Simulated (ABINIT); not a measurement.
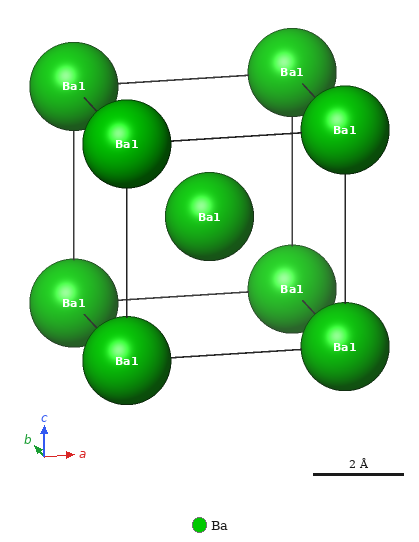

Fig. 1: The input geometry (spheres-only view of the cell 2 times as large as that of the calculation, set on its symmetry axes, seen slightly off an axis; atoms are numbered from 1 in the order of the input).

Optical-spectrum calculation of Ba (part 1 of 2)

The run: optical-spectrum calculation of Ba (Im-3m, 1 atom in the cell). Method and program: Kohn-Sham DFT of a periodic cell, PBE, SG15 NC PBE v1.2, no spin polarisation (ABINIT 10.8.3).

The structure derives from an entry of the Crystallography Open Database.

## The program's output
```
.Version 10.8.3 of ABINIT
 DATASET    1 : space group Im -3 m (#229); Bravais cI (body-center cubic)
================================================================================
 Values of the parameters that define the memory need for DATASET  1.
     intxc =       0    ionmov =       0      iscf =       7    lmnmax =       8
     lnmax =       8     mgfft =      30  mpssoang =       4    mqgrid =    3001
     natom =       1  nloc_mem =       1    nspden =       1   nspinor =       1
    nsppol =       1      nsym =      48    n1xccc =       0    ntypat =       1
    occopt =       3   xclevel =       2
       mpw =        1079          nfft =       27000          nkpt =          70
================================================================================
================================================================================

 DATASET    2 : space group Im -3 m (#229); Bravais cI (body-center cubic)
================================================================================
 Values of the parameters that define the memory need for DATASET  2.
     intxc =       0    ionmov =       0      iscf =      -3    lmnmax =       8
     lnmax =       8     mgfft =      30  mpssoang =       4    mqgrid =    3001
     natom =       1  nloc_mem =       1    nspden =       1   nspinor =       1
    nsppol =       1      nsym =      48    n1xccc =       0    ntypat =       1
    occopt =       3   xclevel =       2
       mpw =        1079          nfft =       27000          nkpt =          70
================================================================================
================================================================================

 DATASET    3 : space group Im -3 m (#229); Bravais cI (body-center cubic)
================================================================================
 Values of the parameters that define the memory need for DATASET  3.
     intxc =       0    ionmov =       0      iscf =       7    lmnmax =       8
     lnmax =       8     mgfft =      30  mpssoang =       4    mqgrid =    3001
     natom =       1  nloc_mem =       1    nspden =       1   nspinor =       1
    nsppol =       1      nsym =      48    n1xccc =       0    ntypat =       1
    occopt =       3   xclevel =       2
       mpw =        1079          nfft =       27000          nkpt =          70
================================================================================
================================================================================

--------------------------------------------------------------------------------
------------- Echo of variables that govern the present computation ------------
--------------------------------------------------------------------------------
 -outvars: echo values of preprocessed input variables --------
            acell      8.2040293170E+00  8.2040293170E+00  8.2040293170E+00 Bohr
              amu      1.37327000E+02
             ecut      1.40000000E+01 Hartree
           getden1          0
           getden2          1
           getden3          0
           getwfk1          0
           getwfk2          0
           getwfk3          2
             iscf1          7
             iscf2         -3
             iscf3          7
              ixc          11
           jdtset        1    2    3
                       outvar_i_n : Printing only first  50 k-points.
         kptrlatt       10    0   10      0   10   10    -10  -10    0
          kptrlen      9.47319707E+01
            natom           1
            nband1          9
            nband2         21
            nband3         17
           nbdbuf1          0
           nbdbuf2          4
           nbdbuf3          0
           ndtset           3
            ngfft          30      30      30
             nkpt          70
            nstep1         80
            nstep2        120
            nstep3         80
             nsym          48
           ntypat           1
                       prtocc : prtvol=0, do not print more k-points.
                       prtocc : prtvol=0, do not print more k-points.
                       prtocc : prtvol=0, do not print more k-points.
           occopt           3
        optdriver1          0
        optdriver2          0
        optdriver3          8
           prtden1          1
           prtden2          0
           prtden3          1
        prtebands           0
           prteig           0
           prtevk1          0
           prtevk2          0
           prtevk3          1
            prtwf1          0
            prtwf2          1
            prtwf3          1
            rprim     -5.7735026920E-01  5.7735026920E-01  5.7735026920E-01
                       5.7735026920E-01 -5.7735026920E-01  5.7735026920E-01
                       5.7735026920E-01  5.7735026920E-01 -5.7735026920E-01
           shiftk      5.00000000E-01  5.00000000E-01 -5.00000000E-01
          spgroup         229
           tolvrs1     1.00000000E-12
           tolvrs2     0.00000000E+00
           tolvrs3     0.00000000E+00
           tolwfr1     0.00000000E+00
           tolwfr2     1.00000000E-12
           tolwfr3     0.00000000E+00
           tsmear      3.67493222E-03 Hartree
            typat      1
         wfk_task1          0
         wfk_task2          0
         wfk_task3          7
                       outvars : Printing only first  50 k-points.
            znucl       56.00000

================================================================================

 chkinp: Checking input parameters for consistency, jdtset=   1.

 chkinp: Checking input parameters for consistency, jdtset=   2.

 chkinp: Checking input parameters for consistency, jdtset=   3.

================================================================================
== DATASET  1 ==================================================================

--- !DatasetInfo
iteration_state: {dtset: 1, }
dimensions: {natom: 1, nkpt: 70, mband: 9, nsppol: 1, nspinor: 1, nspden: 1, mpw: 1079, }
cutoff_energies: {ecut:  14.0, pawecutdg:  -1.0, }
electrons: {nelect:   1.00000000E+01, charge:   0.00000000E+00, occopt:   3.00000000E+00, tsmear:   3.67493222E-03, }
meta: {optdriver: 0, ionmov: 0, optcell: 0, iscf: 7, paral_kgb: 0, }
...

 Exchange-correlation functional for the present dataset will be:
  GGA: Perdew-Burke-Ernzerhof functional - ixc=11
  J.P.Perdew, K.Burke, M.Ernzerhof, PRL 77, 3865 (1996)

 Real(R)+Recip(G) space primitive vectors, cartesian coordinates (Bohr,Bohr^-1):
 R(1)= -4.7365985  4.7365985  4.7365985  G(1)=  0.0000000  0.1055610  0.1055610
 R(2)=  4.7365985 -4.7365985  4.7365985  G(2)=  0.1055610  0.0000000  0.1055610
 R(3)=  4.7365985  4.7365985 -4.7365985  G(3)=  0.1055610  0.1055610  0.0000000
 Unit cell volume ucvol=  4.2506928E+02 bohr^3
 Angles (23,13,12)=  1.09471221E+02  1.09471221E+02  1.09471221E+02 degrees

 getcut: wavevector=  0.0000  0.0000  0.0000  ngfft=  30  30  30
         ecut(hartree)=     14.000   => boxcut(ratio)=   2.17103

--- Pseudopotential description ------------------------------------------------
- pspini: atom type   1  psp file is ./Ba_ONCV_PBE-1.2.upf
  56.00000  10.00000  150105                  znucl, zion, pspdat
12 -101130 3 -1 602                           pspcod,pspxc,lmax,lloc,mmax
     nproj     2     2     2     2

   3.57905451E+02                                ecore*ucvol(ha*bohr**3)
--------------------------------------------------------------------------------

================================================================================

--- !BeginCycle
iteration_state: {dtset: 1, }
solver: {iscf: 7, nstep: 80, nline: 4, wfoptalg: 0, }
tolerances: {tolvrs: 1.00E-12, }
...

     iter   Etot(hartree)      deltaE(h)  residm     vres2
 ETOT  1  -25.727875884021    -2.573E+01 1.405E-02 3.054E+00
 ETOT  2  -25.733282166358    -5.406E-03 1.630E-03 2.731E-02
 ETOT  3  -25.733288530606    -6.364E-06 4.161E-04 6.638E-04
 ETOT  4  -25.733288719781    -1.892E-07 4.391E-04 1.333E-05
 ETOT  5  -25.733288723455    -3.675E-09 2.718E-05 2.210E-07
 ETOT  6  -25.733288723538    -8.232E-11 2.085E-05 6.237E-09
 ETOT  7  -25.733288723541    -3.190E-12 1.411E-05 2.251E-10
 ETOT  8  -25.733288723541     1.741E-13 1.055E-05 1.073E-11
 ETOT  9  -25.733288723541    -6.395E-13 6.926E-06 8.065E-14

 At SCF step    9       vres2   =  8.06E-14 < tolvrs=  1.00E-12 =>converged.

 Cartesian components of stress tensor (hartree/bohr^3)
  sigma(1 1)= -1.54357251E-06  sigma(3 2)=  0.00000000E+00
  sigma(2 2)= -1.54357251E-06  sigma(3 1)=  0.00000000E+00
  sigma(3 3)= -1.54357251E-06  sigma(2 1)=  0.00000000E+00

--- !ResultsGS
iteration_state: {dtset: 1, }
comment   : Summary of ground state results
lattice_vectors:
- [ -4.7365985,   4.7365985,   4.7365985, ]
- [  4.7365985,  -4.7365985,   4.7365985, ]
- [  4.7365985,   4.7365985,  -4.7365985, ]
lattice_lengths: [   8.20403,    8.20403,    8.20403, ]
lattice_angles: [109.471, 109.471, 109.471, ] # degrees, (23, 13, 12)
lattice_volume:   4.2506928E+02
convergence: {deltae: -6.395E-13, res2:  8.065E-14, residm:  6.926E-06, diffor: null, }
etotal    :  -2.57332887E+01
entropy   :   0.00000000E+00
fermie    :   1.29041255E-01
cartesian_stress_tensor: # hartree/bohr^3
- [ -1.54357251E-06,   0.00000000E+00,   0.00000000E+00, ]
- [  0.00000000E+00,  -1.54357251E-06,   0.00000000E+00, ]
- [  0.00000000E+00,   0.00000000E+00,  -1.54357251E-06, ]
pressure_GPa:   4.5413E-02
xred      :
- [  0.0000E+00,   0.0000E+00,   0.0000E+00, Ba]
cartesian_forces: # hartree/bohr
- [ -0.00000000E+00,  -0.00000000E+00,  -0.00000000E+00, ]
force_length_stats: {min:   0.00000000E+00, max:   0.00000000E+00, mean:   0.00000000E+00, }
...

 Integrated electronic density in atomic spheres:
 ------------------------------------------------
 Atom  Sphere_radius  Integrated_density
    1        2.00000          5.21447813
================================================================================

 ----iterations are completed or convergence reached----

 Mean square residual over all n,k,spin=   24.163E-09; max=  69.260E-07
 reduced coordinates (array xred) for    1 atoms
       0.000000000000      0.000000000000      0.000000000000
 rms dE/dt=  0.0000E+00; max dE/dt=  0.0000E+00; dE/dt below (all hartree)
    1       0.000000000000      0.000000000000      0.000000000000
```
